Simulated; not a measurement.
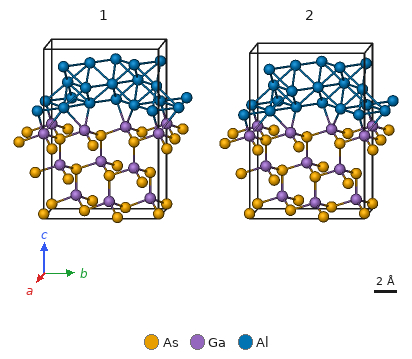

Two geometries of an interface cell of composition Al5Ga3As3, drawn at one scale. One is the start of a relaxation, the other its converged end. Style: ball-and-stick. Shown: the cell of the calculation, slightly off an axis.

The calculation used DFT PBE, scalar-relativistic, plane waves, PAW. Settings: plane-wave cutoff 420 eV; k-point mesh 9 × 4 × 2; occupations gaussian; smearing width 0.1 eV; no spin polarisation; cell relaxed at fixed a, b, gamma, alpha, beta; force threshold 0.02 eV/Å; at most 70 steps.

> Which of the two is the end point?

Structure 1 is the relaxed one. Case: film shifted by (0.5, 0.5) in the plane. The energy falls by 0.622 eV per cell of the calculation in 4 accepted moves (5 points after the start). The largest force component goes from 0.84 to 0.017 eV/Å. The pressure goes from 0.26 to −1.27 GPa. At 1 point the geometry stayed and the basis and grid were re-selected for the new cell (energy shift of 5.3 meV per cell of the calculation at most each time). An Al atom moves most relative to the cell: 0.13 Å roughly along [3 0 −1]. By element the largest moves are Al 0.13 Å, Ga 0.09 Å, As 0.08 Å. The drawn cell changes as follows: a unchanged at 4.063 Å, b unchanged at 10.749 Å, c 15.907 → 16.307 Å (+2.5 %); the volume changes by +2.5 %. Among the contacts that change: Al–Ga 2.494 → 2.643 Å, Al–As 2.464 → 2.585 Å, Al–Ga 2.685 → 2.782 Å, As–Ga 2.488 → 2.576 Å. Bond angles that change, for instance: Ga–As–Al 76.1° → 82.0°, As–Ga–As 109.5° → 104.5°, Ga–As–Al 90.3° → 95.1°. Cost: 28 min on 4 threads of Intel(R) Xeon(R) Processor @ 2.50GHz (Skylake/Cascade Lake), on a shared host, peak memory 4.8 GiB.
